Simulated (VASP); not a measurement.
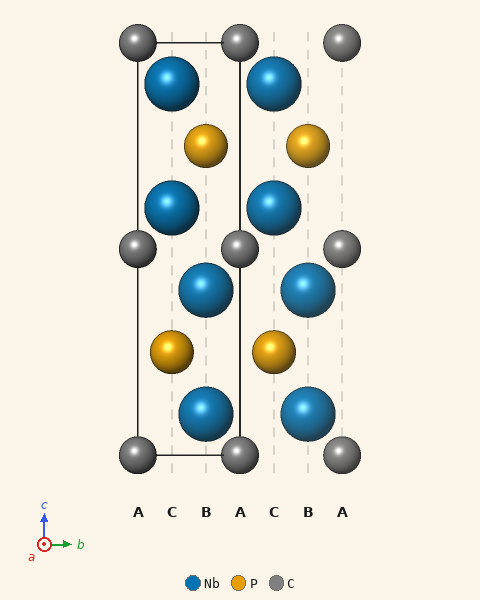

The picture looks along a close-packed row of the hexagonal mesh; c points upwards. The dashed lines mark the three columns A (0, 0), B (1/3, 2/3) and C (2/3, 1/3). The sequence starts with the first layer at or above the cell's origin.

Nb₂PC (space group P6_3/mmc, No. 194): coordinates from a relaxation with VASP, VASP Kohn-Sham DFT of a periodic cell, SCAN, VASP PAW PBE potentials, recommended.

List the layers of one repeat.

C(A) – Nb(B) – P(C) – Nb(B) – C(A) – Nb(C) – P(B) – Nb(C) (eight layers in 11.52 Å).

How are the C and P layers alone stacked?

C and P layers alone: ACAB, a mixed type, (ch) in Jagodzinski's notation.

Which positions between or in the C and P layers do the other atoms fill?

Nb: four octahedral sites in each hexagonal cell.

Heights of the layers:

| layer | atoms (column) | height (Å) | to next (Å) |
| --- | --- | --- | --- |
| 1 | C(A) | 0.00 | 1.15 |
| 2 | Nb(B) | 1.15 | 1.73 |
| 3 | P(C) | 2.88 | 1.73 |
| 4 | Nb(B) | 4.61 | 1.15 |
| 5 | C(A) | 5.76 | 1.15 |
| 6 | Nb(C) | 6.91 | 1.73 |
| 7 | P(B) | 8.64 | 1.73 |
| 8 | Nb(C) | 10.37 | 1.15 |

Time and hardware: the SCAN cell relaxation behind this (8 atoms in its input) took 41 min of wall time on one MPI rank of AMD EPYC 9R45 (Zen 5). Launch command: `mpirun -np 1 vasp_std > vasp.out`. The host was shared with other jobs, which can slow a run.
